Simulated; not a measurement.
TaRu

Input

```
crystal:
  lattice:
    - [-3.0234565505, 0.0, 0.0]
    - [0.0, 3.0234565505, 3.3872292745]
    - [0.0, 3.0234565505, -3.3872292745]
  atoms:
    - { symbol: Ta, position: [0.5, 0.4938161999, 1.0061838001] }
    - { symbol: Ta, position: [0.5, -0.0061838001, 0.5061838001] }
    - { symbol: Ru, position: [1.0, 0.0110709955, -0.0110709955] }
    - { symbol: Ru, position: [1.0, 0.5110709955, 0.4889290045] }
basis:
  ecutwfc: 420
kpoints:
  mp_grid: { grid: [20, 14, 14] }
hamiltonian:
  xc: pbesol
scf:
  occupations: { method: gaussian, width: 0.15 }
output:
  forces: true
  stress: true
  eigenvalues: true
  write_density: true
  write_potential: true
  elf: true
  volumetric_format: npy
```

Launched as:

```sh
dft run input.yaml --threads 2 --pin off --max-ram 5120MiB --backend cpu --events-out ev --progress --plain --runs-dir out
```

Space group P4mm; not relaxed (largest force 0.7 eV/Å); computed without spin polarisation.

These are results of an electronic-structure code, DFT PBEsol, scalar-relativistic, plane waves, PAW, not measurements.

> What will maps of the valence pseudo-density and electron localisation function show?

Ta–Ru (2.66 Å): ρ is about 0.42 e/Å³ halfway; the ELF is about 0.30 at the midpoint.
Ta–Ta (3.02 Å): ρ is about 0.26 e/Å³ halfway; the ELF is about 0.30 at the midpoint.
Ru–Ru (3.02 Å): ρ at the midpoint is about 0.29 e/Å³; the ELF is about 0.40 at the midpoint.
Ta–Ru (2.80 Å): ρ is about 0.33 e/Å³ halfway; the ELF is about 0.30 at the midpoint; no localised pair shows between them.

> Does the calculation make it a metal, or give it a gap?

It has no gap at the Fermi level at this level of theory.

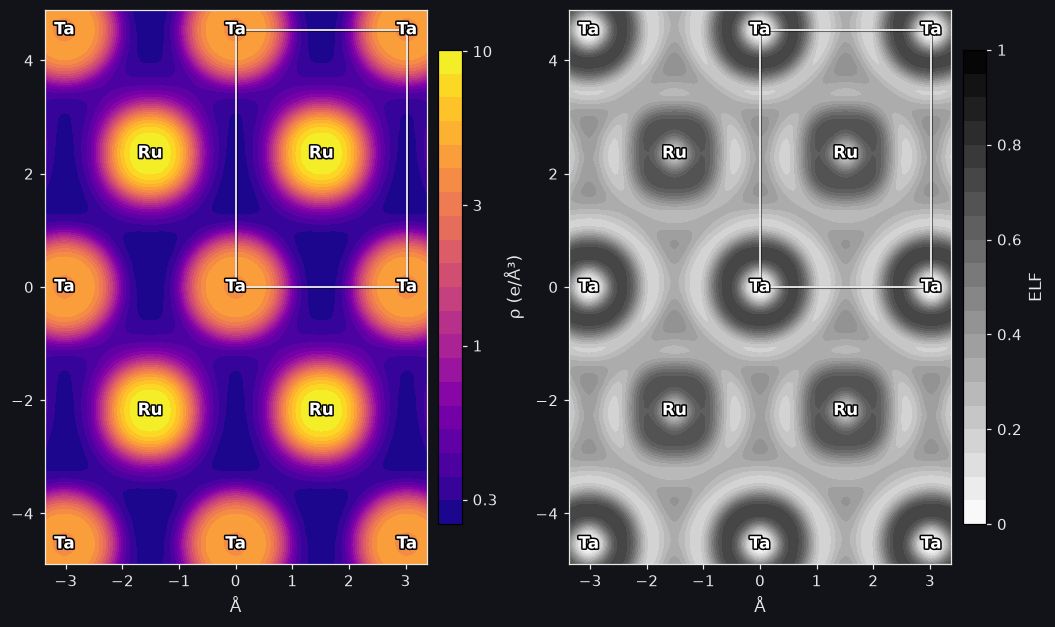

Computed valence pseudo-density and electron localisation function on the (001) plane of the calculation cell, in this order. 

The density is the valence pseudo-density of a PAW calculation; it isn't the true density close to the nuclei.

The PBEsol single point behind this (4 atoms in its input) took 36 s of wall time on 2 threads of Intel Xeon 6975P-C (Granite Rapids), with a peak memory of 1.2 GiB. The host was shared with other jobs. The program was a development build.
